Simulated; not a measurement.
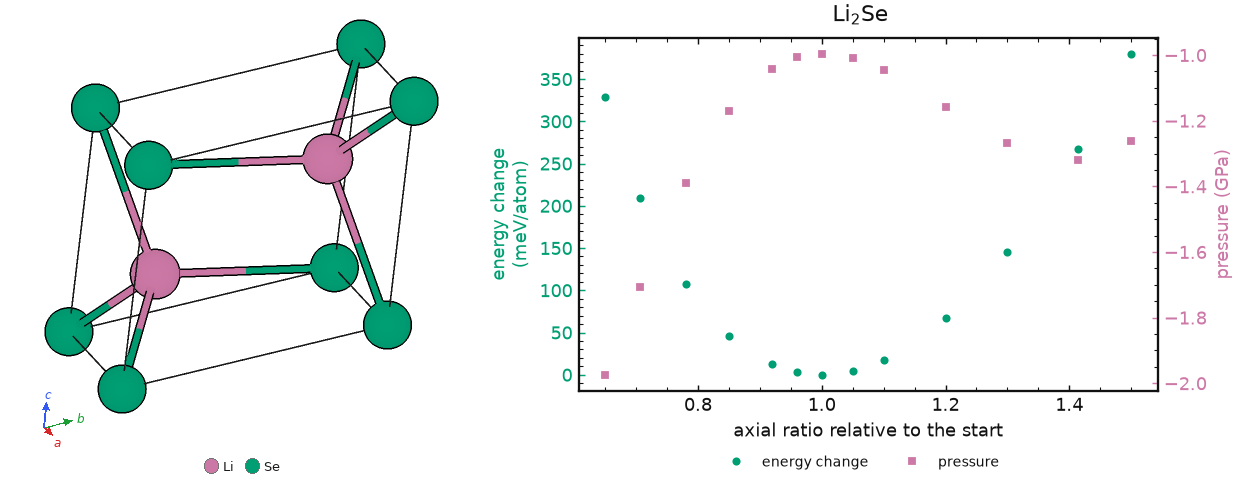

Plotted: energy change and pressure against relative axial ratio for Li₂Se, space group Fm-3m (No. 225). The cell is drawn beside the plot.

Cell as given: a = 4.246 Å, b = 4.246 Å, c = 4.246 Å, α = 60.00°, β = 60.00°, γ = 60.00°; 3 atoms.

Computed with an electronic-structure code: deformation of a crystal at fixed volume, lengths along the axis scaled against those across it, fractional coordinates fixed, by plane-wave density functional theory with PAW datasets, free energies less that of the undisturbed cell, pressure positive in compression; scalar-relativistic. Level: PBEsol, no spin polarisation.

- wave cutoff: 420 eV
- k mesh: 8×8×8
- occupations: Gaussian
- smearing width: 0.05 eV
- k shift: (0, 0, 0) (mesh steps)
- start: as given
- path: tetragonal
- axis direction: (0, 0, 1) (Cartesian unit vector)

The numbers behind the figure:

```tsv
axial ratio relative to the start	energy change (meV/atom)	pressure (GPa)
0.650	329	-1.974
0.707	210	-1.707
0.780	107	-1.390
0.850	46	-1.169
0.920	12	-1.041
0.960	3	-1.007
1.000	0	-0.996
1.050	4	-1.010
1.100	17	-1.047
1.200	67	-1.158
1.300	145	-1.268
1.414	267	-1.320
1.500	380	-1.261
```

Note: reference crystal is not relaxed.

Time and hardware: 13 of the runs behind this (PBEsol single point; inputs of 3 atoms) needed 1 to 1.9 s of wall time each (median 1.6 s), on one thread (processor not recorded). The program was a development build.
